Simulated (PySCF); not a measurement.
Converge calculation, with input and output: HfTe2

- system: HfTe2 (P-3m1, 3 atoms in the cell)
- method: Kohn-Sham DFT of a periodic cell in Gaussian orbitals, PBE, DZVP-MOLOPT-SR/GTH-PBE, no spin polarisation (PySCF 2.14.0)

The structure derives from a Materials Project entry. It belongs to a series of runs on one base structure; here: density cutoff = 64.

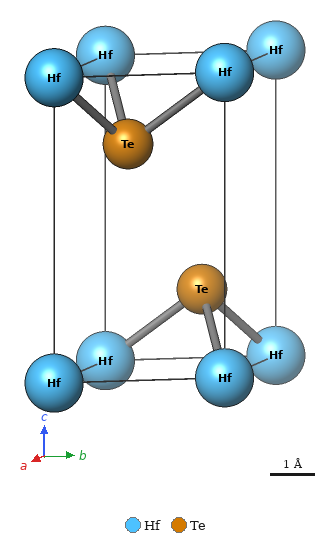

**Figure 1.** The structure as given in the input (ball-and-stick view of the cell of the calculation, seen slightly off an axis). An atom can appear more than once, as a periodic image.

## Input file
```python
import json
import numpy as np
from pyscf.pbc import gto, scf, dft, df

cell = gto.Cell()
cell.basis = {'Hf': 'DZVP-MOLOPT-SR-GTH-q12', 'Te': 'DZVP-MOLOPT-SR-GTH-q6'}
cell.pseudo = {'Hf': 'GTH-PBE-q12', 'Te': 'GTH-PBE-q6'}
cell.fromfile('HfTe2.xyz')
cell.ke_cutoff = 64  # hartree
cell.exp_to_discard = 0.02
cell.precision = 1e-08
cell.space_group_symmetry = True
cell.symmorphic = False
cell.max_memory = 2940  # MB
cell.verbose = 4
cell.build()

res = {}
kpts = cell.make_kpts([2, 2, 1], space_group_symmetry=True, time_reversal_symmetry=True)
cell.space_group_symmetry = False  # the mesh holds the operations; no search on the supercells of the integral code
mf = dft.KRKS(cell, kpts, xc='pbe')
mf = mf.multigrid_numint()
mf = mf.smearing(sigma=0.00183747, method='fermi')  # hartree
mf.conv_tol = 1e-07
mf.max_cycle = 60

mf.kernel()
res.update(converged=bool(mf.converged), e_tot=mf.e_tot, nelec=cell.nelectron, nao=cell.nao, mesh=list(map(int, cell.mesh)), a=cell.lattice_vectors().tolist(), coords=cell.atom_coords().tolist(),
           mo_energy=[np.real(x).tolist() for x in mf.mo_energy], mo_occ=[np.real(x).tolist() for x in mf.mo_occ])
res.update(e_free=mf.e_free, e_zero=mf.e_zero)
res.update(kpts=kpts.kpts_scaled_ibz.tolist(), weights=kpts.weights_ibz.tolist())
res['parts'] = {k: float(np.real(v)) for k, v in mf.scf_summary.items() if np.isscalar(v)}
json.dump(res, open('results.json', 'w'))
if not mf.converged:
    raise SystemExit('SCF not converged')

print('levels (eV)')
for i, kp in enumerate(res['kpts'][:40]):
    print('k %7.4f %7.4f %7.4f  ' % tuple(kp), ' '.join('%.3f' % (x * 27.211386) for x in res['mo_energy'][i][:17]))

mf = mf.to_khf()  # unfold to the whole mesh
kpts = mf.kpts
# Mulliken populations
dm, s = np.asarray(mf.make_rdm1()), np.asarray(mf.get_ovlp())
sites = cell.aoslice_by_atom()[:, 2:]
tot = np.einsum('kij,kji->i', dm, s).real / len(kpts)
res['mulliken'] = [cell.atom_charge(i) - tot[a0:a1].sum() for i, (a0, a1) in enumerate(sites)]
print('Mulliken charges', np.round(res['mulliken'], 5))
res['meta_lowdin'] = mf.mulliken_meta()[1].tolist()
res['done'] = True
json.dump(res, open('results.json', 'w'))
```

## File HfTe2.xyz
```
3
Lattice="3.9924001523 0.0000000000 0.0000000000 -1.9962000762 3.4575199540 0.0000000000 0.0000000000 0.0000000000 7.0323627100" Properties=species:S:1:pos:R:3 pbc="T T T"
Hf     0.0000000000      0.0000000000      0.0000000000
Te     1.9962000763      1.1525066512      5.2932548408
Te    -0.0000000002      2.3050133028      1.7391078692
```

Hardware: 2 threads of Intel Xeon (Granite Rapids), 16 GiB of memory available, shared host.

Launch command:
```bash
OMP_NUM_THREADS=2 python -u run.py > log
```

## Log
```
Discarded 0 diffused primitive functions, 0 contracted functions
time reversal: False
k-points in IBZ                         weights
  0:  0.000000,  0.000000,  0.000000    1/4
  1:  0.500000,  0.500000,  0.000000    3/4

******** <class 'pyscf.pbc.scf.smearing.SmearingKsymAdaptedKRKS'> ********
method = SmearingKsymAdaptedKRKS
initial guess = minao
damping factor = 0
level_shift factor = 0
DIIS = <class 'pyscf.scf.diis.CDIIS'>
diis_start_cycle = 1
diis_space = 8
diis_damp = 0
SCF conv_tol = 1e-07
SCF conv_tol_grad = None
SCF max_cycles = 60
direct_scf = True
direct_scf_tol = 1e-13

******** PBC SCF flags ********
N kpts (BZ) = 4
N kpts (IBZ) = 2
Exchange divergence treatment (exxdiv) = ewald
    madelung (= occupied orbital energy shift) = 0.20731244575395502
    Total energy shift due to Ewald probe charge = -1/2 * Nelec*madelung = -2.48774934905
DF object = <pyscf.pbc.df.fft.FFTDF object>
XC functionals = pbe
small_rho_cutoff = 0
Uniform grid, mesh = [29 29 49]
Set gradient conv threshold to 0.000316228
nelec by numeric integration = 24.000000000187985
init E= -65.5821747265479
    sigma = 0.00183747  Optimized mu = 0.28498648592  entropy = 0.302709134786
nelec by numeric integration = 23.999999994950667
    Total E(T) = -65.5603682039712  Free energy = -65.5609244229251  E0 = -65.5606463134482
cycle= 1 E= -65.5603682039712  delta_E= 0.0218  |g|= 0.401  |ddm|= 5.34
    sigma = 0.00183747  Optimized mu = 0.218660001776  entropy = 1.90783111428
nelec by numeric integration = 23.999999987697617
    Total E(T) = -64.4931076848676  Free energy = -64.4966132673052  E0 = -64.4948604760864
cycle= 2 E= -64.4931076848676  delta_E= 1.07  |g|= 2.13  |ddm|= 6.38
    sigma = 0.00183747  Optimized mu = 0.266819546402  entropy = 1.01907192959
nelec by numeric integration = 23.999999994398813
    Total E(T) = -65.5763276404558  Free energy = -65.5782001545542  E0 = -65.577263897505
cycle= 3 E= -65.5763276404558  delta_E= -1.08  |g|= 0.281  |ddm|= 4.38
    sigma = 0.00183747  Optimized mu = 0.270049294989  entropy = 1.60197198518
nelec by numeric integration = 23.999999994239367
    Total E(T) = -65.5977031930537  Free energy = -65.6006467685173  E0 = -65.5991749807855
cycle= 4 E= -65.5977031930537  delta_E= -0.0214  |g|= 0.0427  |ddm|=  2.4
    sigma = 0.00183747  Optimized mu = 0.271657326752  entropy = 1.67016811457
nelec by numeric integration = 23.9999999945347
    Total E(T) = -65.5982746742147  Free energy = -65.6013435580202  E0 = -65.5998091161174
cycle= 5 E= -65.5982746742147  delta_E= -0.000571  |g|= 0.0307  |ddm|= 0.945
    sigma = 0.00183747  Optimized mu = 0.271668769717  entropy = 1.68063966801
nelec by numeric integration = 23.99999999443927
    Total E(T) = -65.5986979487209  Free energy = -65.6017860736917  E0 = -65.6002420112063
cycle= 6 E= -65.5986979487209  delta_E= -0.000423  |g|= 0.00488  |ddm|= 0.412
    sigma = 0.00183747  Optimized mu = 0.271610674034  entropy = 1.68354767553
nelec by numeric integration = 23.99999999446016
    Total E(T) = -65.5986956455712  Free energy = -65.6017891139186  E0 = -65.6002423797449
cycle= 7 E= -65.5986956455712  delta_E= 2.3e-06  |g|= 0.0039  |ddm|= 0.0778
    sigma = 0.00183747  Optimized mu = 0.271619423259  entropy = 1.68254837302
nelec by numeric integration = 23.999999994450985
    Total E(T) = -65.5987021941982  Free energy = -65.6017938263572  E0 = -65.6002480102777
cycle= 8 E= -65.5987021941982  delta_E= -6.55e-06  |g|= 0.000118  |ddm|= 0.0344
    sigma = 0.00183747  Optimized mu = 0.271620430616  entropy = 1.68260774689
nelec by numeric integration = 23.999999994451343
    Total E(T) = -65.5987020879042  Free energy = -65.6017938291609  E0 = -65.6002479585326
cycle= 9 E= -65.5987020879042  delta_E= 1.06e-07  |g|= 7.18e-05  |ddm|= 0.00171
    sigma = 0.00183747  Optimized mu = 0.271620621958  entropy = 1.68258638614
nelec by numeric integration = 23.999999994451162
    Total E(T) = -65.5987021288803  Free energy = -65.6017938308872  E0 = -65.6002479798837
cycle= 10 E= -65.5987021288803  delta_E= -4.1e-08  |g|= 1.57e-06  |ddm|= 0.000612
    sigma = 0.00183747  Optimized mu = 0.271620744692  entropy = 1.68258200827
```

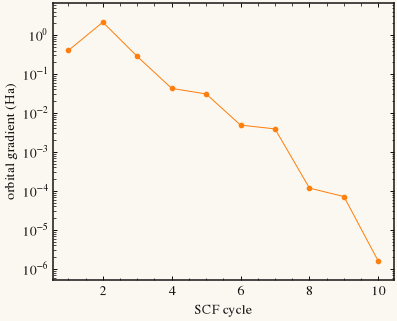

**Figure 2.** Convergence of the self-consistent field: orbital gradient against the SCF cycle. The residual comes down, with one marked jump up, by a factor of about 5, at step 2.

```
nelec by numeric integration = 23.999999994451198
    Total E(T) = -65.5987021368851  Free energy = -65.6017938308478  E0 = -65.6002479838665
Extra cycle  E= -65.5987021368851  delta_E= -8e-09  |g|= 1.46e-05  |ddm|= 0.000124
converged SCF energy = -65.5987021368851
levels (eV)
k  0.0000  0.0000  0.0000   -53.847 -24.374 -24.320 -24.319 -4.882 -3.592 2.246 4.958 4.958 6.992 7.407 7.407 8.161 8.161 8.166 11.237 11.237
k  0.5000  0.5000  0.0000   -53.845 -24.385 -24.360 -24.335 -3.473 -3.328 2.105 3.653 4.596 4.872 4.922 5.846 7.414 9.658 9.669 10.728 11.820
Mulliken charges [-0.16584  0.08292  0.08292]
 ** Mulliken pop on meta-lowdin orthogonal AOs **
 ** Mulliken pop  **
pop of  0 Hf 5s           1.99262
pop of  0 Hf 6s           0.70543
pop of  0 Hf 7s           0.00031
pop of  0 Hf 5px          1.99986
pop of  0 Hf 5py          1.99986
pop of  0 Hf 5pz          1.99984
pop of  0 Hf 6px          0.02383
pop of  0 Hf 6py          0.02383
pop of  0 Hf 6pz          0.01035
pop of  0 Hf 5dxy         0.49538
pop of  0 Hf 5dyz         0.61123
pop of  0 Hf 5dz^2        0.38613
pop of  0 Hf 5dxz         0.61123
pop of  0 Hf 5dx2-y2      0.49538
pop of  0 Hf 6dxy         0.00102
pop of  0 Hf 6dyz         0.00096
pop of  0 Hf 6dz^2        0.00252
pop of  0 Hf 6dxz         0.00096
pop of  0 Hf 6dx2-y2      0.00102
pop of  0 Hf 5f-3         0.00460
pop of  0 Hf 5f-2         0.00078
pop of  0 Hf 5f-1         0.00107
pop of  0 Hf 5f+0         0.00081
pop of  0 Hf 5f+1         0.00107
pop of  0 Hf 5f+2         0.00078
pop of  0 Hf 5f+3         0.00085
pop of  1 Te 5s           1.82983
pop of  1 Te 6s           0.00286
pop of  1 Te 5px          1.41196
pop of  1 Te 5py          1.41196
pop of  1 Te 5pz          1.58772
pop of  1 Te 6px          0.00782
pop of  1 Te 6py          0.00782
pop of  1 Te 6pz          0.01268
pop of  1 Te 5dxy         0.00509
pop of  1 Te 5dyz         0.01125
pop of  1 Te 5dz^2        0.00880
pop of  1 Te 5dxz         0.01125
pop of  1 Te 5dx2-y2      0.00509
pop of  2 Te 5s           1.82983
pop of  2 Te 6s           0.00286
pop of  2 Te 5px          1.41196
pop of  2 Te 5py          1.41196
pop of  2 Te 5pz          1.58772
pop of  2 Te 6px          0.00782
pop of  2 Te 6py          0.00782
pop of  2 Te 6pz          0.01268
pop of  2 Te 5dxy         0.00509
pop of  2 Te 5dyz         0.01125
pop of  2 Te 5dz^2        0.00880
pop of  2 Te 5dxz         0.01125
pop of  2 Te 5dx2-y2      0.00509
 ** Mulliken atomic charges  **
charge of    0Hf =      0.62829
charge of    1Te =     -0.31415
charge of    2Te =     -0.31415
```

## Key numbers

- outcome: converged
- space group (tolerance 0.01 Å): P-3m1 (164)
- electrons treated: 24
- free energy: −1785.1158 eV
- total energy: −1785.0316 eV
- Fermi energy: 7.391 eV
- gap on the k-point mesh: none (metallic)
- wall time: 4.5 min (CPU time 8.9 min)
- peak memory: 0.58 GiB

## Notes

Points of doubt noted for this run: coarse mesh; density mesh low for hard elements. Spin–orbit coupling is left out, which matters for Hf. The k-point mesh may be coarse for a cell of this size, so the results may not be converged.
